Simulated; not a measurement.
**A Fermi-surface study of TiNi (Pmma)**

Input

```yaml
crystal:
  lattice:
    - [4.08604235, 0.0, 0.0]
    - [0.0, 2.85620424, 0.0]
    - [0.0, 0.0, 4.58675763]
  atoms:
    - { symbol: Ti, position: [0.25, 0.5, 0.72559194] }
    - { symbol: Ti, position: [0.75, 0.5, 0.27440806] }
    - { symbol: Ni, position: [0.25, 0.0, 0.17902559] }
    - { symbol: Ni, position: [0.75, 0.0, 0.82097441] }
basis:
  ecutwfc: 420
kpoints:
  mp_grid: { grid: [10, 14, 10] }
hamiltonian:
  xc: pbe
  pseudopotentials: { kind: paw }
scf:
  occupations: { method: gaussian, width: 0.05 }
output:
  forces: true
  eigenvalues: true
  eigenstates:
    nscf_kmesh: { grid: [18, 24, 16] }
    top_band: c6
    de_dk: true
    localisation: true
  stress: true
checkpoint:
  write: ck
  compress: false
  write_wavefunctions: false
  write_every: 100000
```

Launched as:

```sh
dft run input.yaml --threads 1 --pin off --max-ram 3072MiB --backend cpu --events-out ev --progress --plain --runs-dir out
```

These are results of DFT PBE, scalar-relativistic, plane waves, PAW; levels and slopes on a dense k mesh at the converged density, not measurements. No spin polarisation. k mesh for the levels: 18×24×16. The geometry was not relaxed (residual pressure 4 GPa). The cell comes from a database of computed structures, not from a measurement.

### 1. The sheets

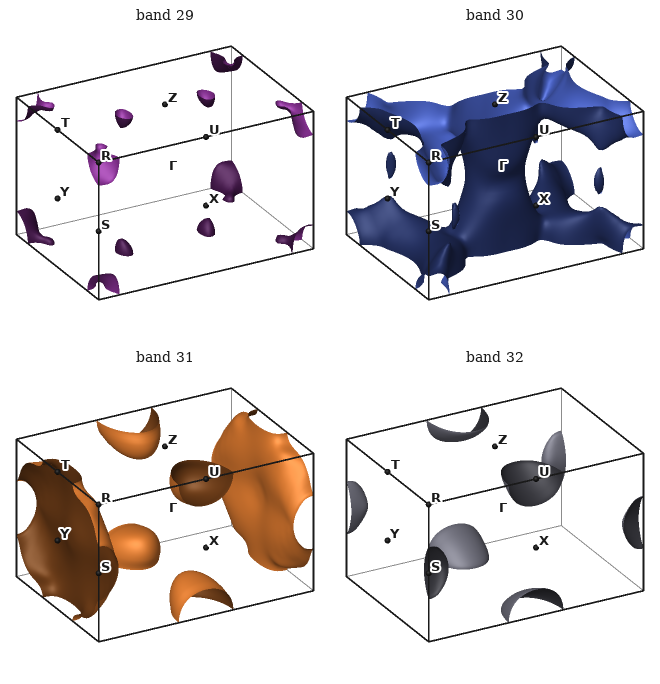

Fermi surface of this crystal. Each panel holds one band. The brighter face of a sheet looks towards empty states.

**Describe the Fermi surface sheet by sheet.**

Four bands cross the Fermi level; this is a three-dimensional metal.

Band 29: one hole pocket centred at R (1.1 % of the zone) and two hole pockets on the T–Z line, no more than about three mesh steps wide (each 0.09 % of the zone).
Band 30: an open hole network that joins neighbouring zones in all directions (19 % of the zone) and specks under 0.04 % of the zone, which the mesh doesn't resolve and which may come from the interpolation.
Band 31: one electron pocket centred at U (4.3 % of the zone) and an open sheet between a empty part that runs through the repeated zones in all directions and a filled one that does so in two.
Band 32: one electron pocket centred at U (2.3 % of the zone) and one electron pocket centred at S (0.43 % of the zone).
A pocket cut by a face of the zone is counted once with the part on the opposite face.

### 2. Cuts and bands

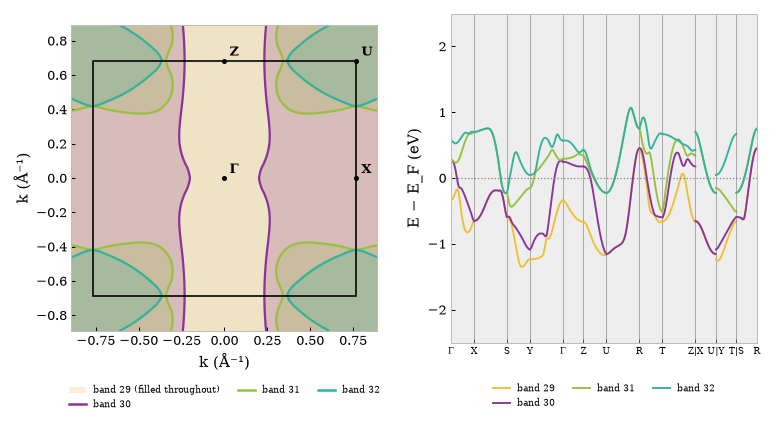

This crystal: cut through the Fermi surface in the plane through Γ, X and Z, filled states shaded, and the bands that cross the Fermi level.

**For each band, read its level at the labelled points (eV from the Fermi level).**

| band | Γ | X | Z | U | Y | S |
| --- | --- | --- | --- | --- | --- | --- |
| band 29 | −0.34 | −0.65 | −0.66 | −1.16 | −1.23 | −0.59 |
| band 30 | +0.25 | −0.65 | +0.18 | −1.16 | −1.08 | −0.59 |
| band 31 | +0.29 | +0.70 | +0.34 | −0.23 | −0.15 | −0.22 |
| band 32 | +0.57 | +0.70 | +0.43 | −0.23 | +0.05 | −0.22 |

Negative values are filled states.

### 3. Speeds

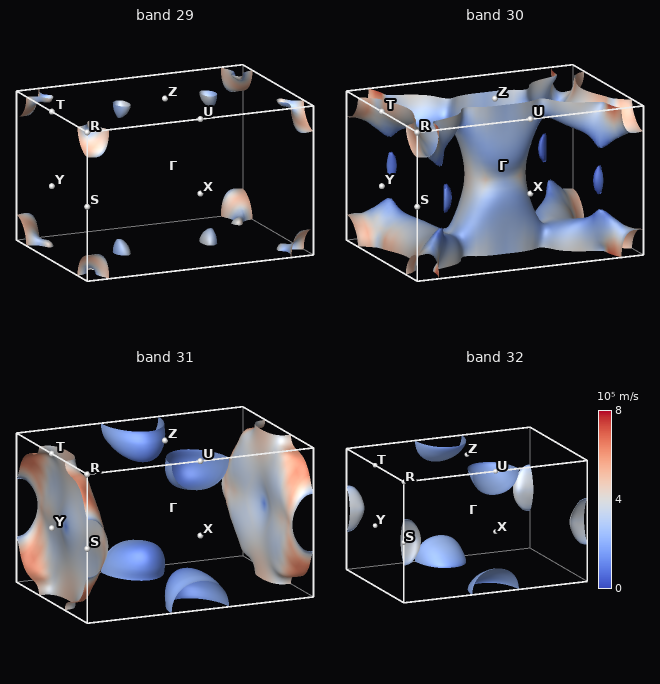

Fermi surface of this crystal, coloured by the Fermi speed.

**Give the range and mean of the Fermi speed for each band.**

Band 29: 2.5 to 5.2 × 10⁵ m/s over most of the sheet, 3.7 × 10⁵ m/s on average over states. Band 30: 1.0 to 5.2 × 10⁵ m/s over most of the sheet, 2.6 × 10⁵ m/s on average over states. Band 31: 1.4 to 6.0 × 10⁵ m/s over most of the sheet, 2.9 × 10⁵ m/s on average over states. Band 32: 1.8 to 3.9 × 10⁵ m/s over most of the sheet, 2.5 × 10⁵ m/s on average over states.

**Which of these bands adds most to the density of states at the Fermi level?**

Band 30, with 2.0 of 4.0 states/eV per cell.

A magnetic state wasn't tried and may lie lower. Necks and pockets thinner than about two mesh steps aren't resolved, so separate pockets may in truth be joined.

Cost: 2 min on 1 thread of Arm Neoverse V2, on a shared host, peak memory 1.2 GiB.
